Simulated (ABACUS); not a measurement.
# Single-point calculation at one volume of an equation of state of Nb (part 1 of 2)

Nb (Fm-3m, 1 atom in the cell), computed with Kohn-Sham DFT of a periodic cell, PBE, PseudoDojo NC SR 0.4.1 PBE standard, no spin polarisation (ABACUS 3.10.1).

The structure derives from an entry of the Crystallography Open Database. It belongs to a series of runs on one base structure; here: volume scaled by 0.94.

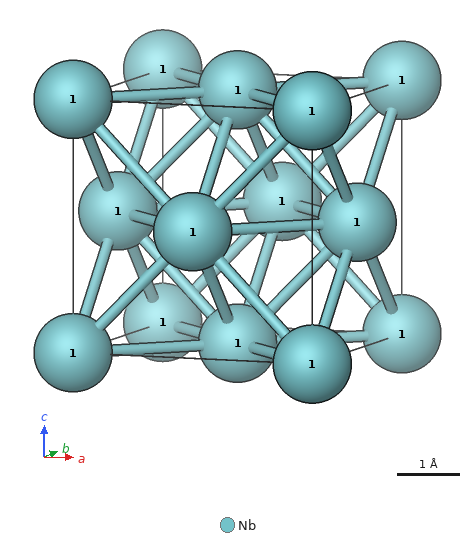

Figure 1. The structure as given in the input (ball-and-stick view of the cell 4 times as large as that of the calculation, set on its symmetry axes, seen slightly off an axis; atoms are numbered from 1 in the order of the input). Near neighbours in the crystal (not all of them lie inside the picture): Nb has 12 Nb at 2.93 Å.

Key numbers

| quantity | value |
| --- | --- |
| outcome | converged |
| space group (tolerance 0.01 Å) | Fm-3m (225) |
| electrons treated | 13 |
| free energy | −1694.4988 eV |
| Fermi energy | 18.647 eV |
| gap on the k-point mesh | none (metallic) |
| pressure | 9.21 GPa |
| largest force (length of the vector) | under 0.001 eV/Å |
| hardware | 4 threads of INTEL XEON PLATINUM @ 2.30GHz (Emerald Rapids), 24 GiB of memory available, shared host |

Notes

Points of doubt noted for this run: home made orbitals. The cell is under a pressure of 9.2 GPa at this level, so it is not at its equilibrium volume.

The input
```
INPUT_PARAMETERS
suffix              Nb
calculation         scf
basis_type          lcao
pseudo_dir          ./
orbital_dir         ./
symmetry            1
dft_functional      pbe
ecutwfc             100
pseudo_rcut         10
nspin               1
nbands              11
ks_solver           genelpa
smearing_method     fd
smearing_sigma      0.00367493
scf_thr             1e-07
scf_nmax            100
mixing_type         broyden
mixing_beta         0.7
cal_force           1
cal_stress          1
out_mul             1
```

File STRU
```
ATOMIC_SPECIES
Nb 92.9064 Nb.upf

NUMERICAL_ORBITAL
Nb_confined-atom_7au_4s3p3d1f.orb

LATTICE_CONSTANT
1.8897261246

LATTICE_VECTORS
0.0000000000 2.0718246199 2.0718246199
2.0718246199 0.0000000000 2.0718246199
2.0718246199 2.0718246199 0.0000000000

ATOMIC_POSITIONS
Direct

Nb
0.0
1
0.0000000000 0.0000000000 0.0000000000 1 1 1
```

File KPT
```
K_POINTS
0
Gamma
11 11 11 0 0 0
```

Command:
```bash
OMP_NUM_THREADS=1 mpirun -np 4 abacus > log
```

The program's output
```
ABACUS v3.10.1

               Atomic-orbital Based Ab-initio Computation at UStc

 ------------------------------------------------------------------------------------

 READING GENERAL INFORMATION
                           global_out_dir = OUT.Nb/
                           global_in_card = INPUT
                               pseudo_dir = ./
                              orbital_dir = ./
                                    DSIZE = 4
                                    GSIZE = 1

 READING UNITCELL INFORMATION
                                    ntype = 1
                  lattice constant (Bohr) = 1.88973
              lattice constant (Angstrom) = 1

 READING ATOM TYPE 1
                               atom label = Nb
                      L=0, number of zeta = 4
                      L=1, number of zeta = 3
                      L=2, number of zeta = 3
                      L=3, number of zeta = 1
             number of atom for this type = 1

                        TOTAL ATOM NUMBER = 1
DIRECT COORDINATES
    atom                   x                   y                   z     mag                  vx                  vy                  vz
taud_Nb1            0.0000000000        0.0000000000        0.0000000000  0.0000        0.0000000000        0.0000000000        0.0000000000

                          Volume (Bohr^3) = 120.029
                             Volume (A^3) = 17.7864

 Lattice vectors: (Cartesian coordinate: in unit of a_0)
                   +0            +2.07182            +2.07182
             +2.07182                  +0            +2.07182
             +2.07182            +2.07182                  +0
 Reciprocal vectors: (Cartesian coordinate: in unit of 2 pi/a_0)
            -0.241333           +0.241333           +0.241333
            +0.241333           -0.241333           +0.241333
            +0.241333           +0.241333           -0.241333
 The esolver type has been set to : ksdft_lcao

                PAO radial cut off (Bohr) = 10

 Read in pseudopotential file is Nb.upf
                     pseudopotential type = NC
          exchange-correlation functional = PBE
                 nonlocal core correction = 1
                        valence electrons = 13
                                     lmax = 2
                           number of zeta = 4
                     number of projectors = 6
                           L of projector = 0
                           L of projector = 0
                           L of projector = 1
                           L of projector = 1
                           L of projector = 2
                           L of projector = 2
     initial pseudo atomic orbital number = 10

 SETUP THE ELECTRONS NUMBER
            electron number of element Nb = 13
      total electron number of element Nb = 13
            AUTOSET number of electrons:  = 13
                           occupied bands = 7
                                   NLOCAL = 35
                                   NBANDS = 11
                                   NBANDS = 11
                                   NLOCAL = 35

%%%%%%%%%%%%%%%%%%%%%%%%%%%%%%%%%%%%%%%%%%%%%%%%%%%%%%%%%%%%%%%%%%%%%%%%%%%%%%%%%%%%%%%%%%%%%%%%%%%%%%%%%%
 Warning: the number of valence electrons in pseudopotential > 5 for Nb: [Kr] 4d4 5s1
 Pseudopotentials with additional electrons can yield (more) accurate outcomes, but may be less efficient.
 If you're confident that your chosen pseudopotential is appropriate, you can safely ignore this warning.
%%%%%%%%%%%%%%%%%%%%%%%%%%%%%%%%%%%%%%%%%%%%%%%%%%%%%%%%%%%%%%%%%%%%%%%%%%%%%%%%%%%%%%%%%%%%%%%%%%%%%%%%%%

 SETUP THE PLANE WAVE BASIS
 energy cutoff for charge/potential (unit:Ry) = 400
            fft grid for charge/potential = [ 36, 36, 36 ]
                        fft grid division = [ 3, 3, 3 ]
        big fft grid for charge/potential = [ 12, 12, 12 ]
                                     nbxx = 432
                                     nrxx = 11664

 SETUP PLANE WAVES FOR CHARGE/POTENTIAL
                    number of plane waves = 16361
                         number of sticks = 847

 PARALLEL PW FOR CHARGE/POTENTIAL
     PROC   COLUMNS(POT)             PW
        1            211           4088
        2            212           4091
        3            212           4091
        4            212           4091
 --------------- sum -------------------
        4            847          16361
                            number of |g| = 205
                                  max |g| = 36.1099
                                  min |g| = 0.465934

----------- Double Check Mixing Parameters Begin ------------
mixing_type: broyden
mixing_beta: 0.7
mixing_gg0: 1
mixing_gg0_min: 0.1
mixing_ndim: 8
----------- Double Check Mixing Parameters End ------------

 LATTICE VECTORS: (CARTESIAN COORDINATE: IN UNIT OF A0)
                   +0            +2.07182            +2.07182
             +2.07182                  +0            +2.07182
             +2.07182            +2.07182                  +0
                       right hand lattice = 1
                                   NORM_A = 2.93
                                   NORM_B = 2.93
                                   NORM_C = 2.93
                           ALPHA (DEGREE) = 60
                           BETA  (DEGREE) = 60
                           GAMMA (DEGREE) = 60

 The lattice vectors have been changed (STRU_SIMPLE.cif)

(for optimal symmetric configuration:)
                             BRAVAIS TYPE = 3
                     BRAVAIS LATTICE NAME = 03. Cubic F (face-centered)
                                    ibrav = 3
                                    IBRAV = 3
                                  BRAVAIS = FACE CENTERED CUBIC
                       LATTICE CONSTANT A = 4.14365
Original cell was already a primitive cell.
                        ROTATION MATRICES = 48
              PURE POINT GROUP OPERATIONS = 48
                   SPACE GROUP OPERATIONS = 48
                              POINT GROUP = O_h
               POINT GROUP IN SPACE GROUP = O_h

 SETUP K-POINTS
                                    nspin = 1
                   Input type of k points = Monkhorst-Pack(Gamma)
                                   nkstot = 1331
                       right hand lattice = 1
(for reciprocal lattice: )
                             BRAVAIS TYPE = 2
                     BRAVAIS LATTICE NAME = 02. Cubic I (body-centered)
                                    ibrav = 2
                       right hand lattice = 1
(for k-lattice: )
                             BRAVAIS TYPE = 2
                     BRAVAIS LATTICE NAME = 02. Cubic I (body-centered)
                                    ibrav = 2
                       right hand lattice = 1
                        ROTATION MATRICES = 48
                               nkstot_ibz = 56
K-POINTS REDUCTION ACCORDING TO SYMMETRY
     IBZ    DIRECT_X    DIRECT_Y    DIRECT_Z  WEIGHT  ibz2bz
       1  0.00000000  0.00000000  0.00000000  0.0008       0
       2  0.09090909  0.09090909  0.09090909  0.0060       1
       3  0.18181818  0.18181818  0.18181818  0.0060       2
       4  0.27272727  0.27272727  0.27272727  0.0060       3
       5  0.36363636  0.36363636  0.36363636  0.0060       4
       6  0.45454545  0.45454545  0.45454545  0.0060       5
       7  0.09090909  0.09090909  0.00000000  0.0045      12
       8  0.18181818  0.18181818  0.09090909  0.0180      13
       9  0.27272727  0.27272727  0.18181818  0.0180      14
      10  0.36363636  0.36363636  0.27272727  0.0180      15
      11  0.45454545  0.45454545  0.36363636  0.0180      16
      12 -0.45454545  0.45454545  0.45454545  0.0180      17
      13  0.45454545  0.36363636  0.36363636  0.0180      18
      14  0.36363636  0.27272727  0.27272727  0.0180      19
      15  0.27272727  0.18181818  0.18181818  0.0180      20
      16  0.18181818  0.09090909  0.09090909  0.0090      21
      17  0.18181818  0.18181818  0.00000000  0.0045      24
      18  0.27272727  0.27272727  0.09090909  0.0180      25
      19  0.36363636  0.36363636  0.18181818  0.0180      26
      20  0.45454545  0.45454545  0.27272727  0.0180      27
      21 -0.36363636  0.45454545  0.45454545  0.0180      28
      22 -0.45454545  0.36363636  0.36363636  0.0180      29
      23  0.45454545  0.27272727  0.27272727  0.0180      30
      24  0.36363636  0.18181818  0.18181818  0.0090      31
      25  0.27272727  0.27272727  0.00000000  0.0045      36
      26  0.36363636  0.36363636  0.09090909  0.0180      37
      27  0.45454545  0.45454545  0.18181818  0.0180      38
      28 -0.27272727  0.45454545  0.45454545  0.0180      39
      29 -0.36363636  0.36363636  0.36363636  0.0180      40
      30 -0.45454545  0.27272727  0.27272727  0.0090      41
[... 26 further k points ...]

                               nkstot now = 56
[... K-POINTS DIRECT COORDINATES: 56 rows ...]

           k-point number in this process = 56
       minimum distributed K point number = 56
[... stars of the k points ...]

[... K-POINTS CARTESIAN COORDINATES: 56 rows ...]

[... K-POINTS DIRECT COORDINATES: 56 rows ...]

 SETUP PLANE WAVES FOR WAVE FUNCTIONS
     energy cutoff for wavefunc (unit:Ry) = 100
              fft grid for wave functions = [ 36, 36, 36 ]
                    number of plane waves = 2837
                         number of sticks = 265

 PARALLEL PW FOR WAVE FUNCTIONS
     PROC   COLUMNS(POT)             PW
        1             67            709
        2             67            709
        3             67            709
        4             64            710
 --------------- sum -------------------
        4            265           2837

 SET NONLOCAL PSEUDOPOTENTIAL PROJECTORS
 max number of nonlocal projetors among all species is 6

 -------------------------------------------
 SELF-CONSISTENT
 -------------------------------------------

 SETUP SEARCHING RADIUS FOR PROGRAM TO SEARCH ADJACENT ATOMS
                  longest orb rcut (Bohr) = 7
   longest nonlocal projector rcut (Bohr) = 1.54
                     search radius (Bohr) = 17.1
              searching radius is (Bohr)) = 17.1
         searching radius unit is (Bohr)) = 1.89
                         PeriodicBoundary = 1
                        Radius(unit:lat0) = 9.04
                                   glayer = [ 5, 5, 5 ]
                             glayer_minus = [ 4, 4, 4 ]

Find the coordinate range of the input atom(unit:lat0).
                                  min_tau = [ -16.6, -16.6, -16.6 ]
                                  max_tau = [ 16.6, 16.6, 16.6 ]
                                BoxNumber = [ 9, 9, 9 ]

 SETUP EXTENDED REAL SPACE GRID FOR GRID INTEGRATION
                          real space grid = [ 36, 36, 36 ]
                 big cell numbers in grid = [ 12, 12, 12 ]
             meshcell numbers in big cell = [ 3, 3, 3 ]
                        extended fft grid = [ 19, 19, 19 ]
                dimension of extened grid = [ 51, 51, 51 ]
                            UnitCellTotal = 125
              Atom number in sub-FFT-grid = 1
    Local orbitals number in sub-FFT-grid = 35
                                ParaV.nnr = 30132
                                 init_chg = atomic

 LCAO ALGORITHM --------------- ION=   1  ELEC=   1--------------------------------

 Density error is 0.0883542071773
----------------------------------------------------------
     Energy           Rydberg                 eV
----------------------------------------------------------
 E_KohnSham     -124.5273812211      -1694.2819416256
 E_Harris       -126.2606611501      -1717.8644248891
 E_Fermi        1.4192042982         19.3092650812
----------------------------------------------------------

 LCAO ALGORITHM --------------- ION=   1  ELEC=   2--------------------------------

 Density error is 0.0143059850877
```
